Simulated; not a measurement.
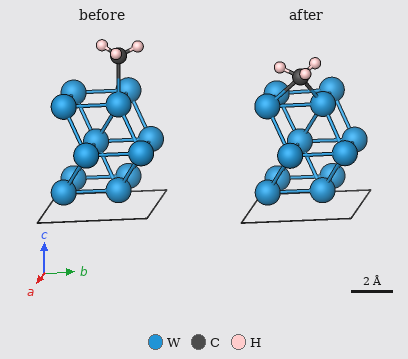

The structure of a slab of composition H$_{3}$W$_{12}$C (cut from the Im-3m phase) before (left) and after (right) a constrained relaxation, at one scale.

Style: ball-and-stick. Shown: the cell of the calculation, outlined in the plane, without the vacuum (origin shifted), slightly off an axis.

Case: 1 CH3 a cell, anchor, over a top W site. The slab is the (1 1 0) face of W with CH3 on it. 4 atoms are held fixed.

Computed with DFT PBE+D3(BJ), scalar-relativistic, plane waves, PAW.

Input file:
```yaml
crystal:
  lattice:
    - [5.4721979593, 0.0, 0.0]
    - [-1.8240659864, 5.1592377134, 0.0]
    - [0.0, 0.0, 22.8408328802]
  atoms:
    - { symbol: W, position: [0.25, 0.25, 0.3502499249] }
    - { symbol: W, position: [0.25, 0.75, 0.3502499249] }
    - { symbol: W, position: [0.75, 0.25, 0.3502499249] }
    - { symbol: W, position: [0.75, 0.75, 0.3502499249] }
    - { symbol: W, position: [0.5, 0.5, 0.4459316238] }
    - { symbol: W, position: [0.5, 0.0, 0.4459316238] }
    - { symbol: W, position: [0.0, 0.5, 0.4459316238] }
    - { symbol: W, position: [0.0, 0.0, 0.4459316238] }
    - { symbol: W, position: [0.75, 0.75, 0.5415836076] }
    - { symbol: W, position: [0.75, 0.25, 0.5415836076] }
    - { symbol: W, position: [0.25, 0.75, 0.5415836076] }
    - { symbol: W, position: [0.25, 0.25, 0.5415836076] }
    - { symbol: C, position: [0.75, 0.75, 0.6501610843], spin: 1.0 }
    - { symbol: H, position: [0.7033901641, 0.9164079437, 0.6664828164] }
    - { symbol: H, position: [0.6061781718, 0.5730303411, 0.6664828164] }
    - { symbol: H, position: [0.9404316641, 0.7605617152, 0.6664828164] }
basis:
  ecutwfc: 420
kpoints:
  mp_grid: { grid: [4, 4, 1] }
hamiltonian:
  xc: pbe
  dispersion: d3bj
scf:
  occupations: { method: gaussian, width: 0.1 }
output:
  forces: true
  eigenvalues: true
  populations: true
magnetization:
  spin_polarized: true
relax:
  adjacent_minimum: "off"
  f_tol: 0.04
  max_steps: 100
  constraints: [{ sites: [0, 1, 2, 3] }]
efield:
  axis: 3
  dipole_correction: true
  ramp_width: 0.04
```

Run as
```bash
dft run input.yaml --threads 8 --pin off --max-ram 20480MiB --backend cpu --events-out ev --progress --plain --runs-dir out
```

**Describe what moved and what it gained.**

Over 18 accepted moves (19 points after the start) the energy falls by 1.278 eV per cell of the calculation. The largest force component left free by the constraints goes from 2.5 to 0.01 eV/Å. 1 step only repeated the SCF at the same geometry. The largest move is that of H15, 2.06 Å at 69° to the normal (−c side). Largest moves by element: H 2.06 Å, C 1.71 Å, W 0.07 Å. The lattice vectors keep their values. Near-neighbour distances that change, for instance: W11–C13 3.693 → 2.404 Å, W10–C13 3.693 → 2.405 Å, W9–C13 2.480 → 2.273 Å, W6–W10 2.696 → 2.747 Å. New near contacts form, among them: W10–C13 (3.69 → 2.41 Å), W11–C13 (3.69 → 2.40 Å). Bond angles that change, for instance: W9–C13–H14 110.0° → 74.3°, W9–C13–H15 110.0° → 127.3°, H15–C13–H16 108.9° → 104.1°. The program noted that the starting moments weren't kept.

Limits of the set-up: the periodic images lie only 5.5 Å apart, so the values are limited by the cell's size.

Time and hardware: the PBE+D3(BJ) relaxation behind this (16 atoms in its input) took 7.1 min on 8 threads of Arm Neoverse V2, with a peak memory of 3.1 GiB. The host was shared with other jobs. The program was a development build.
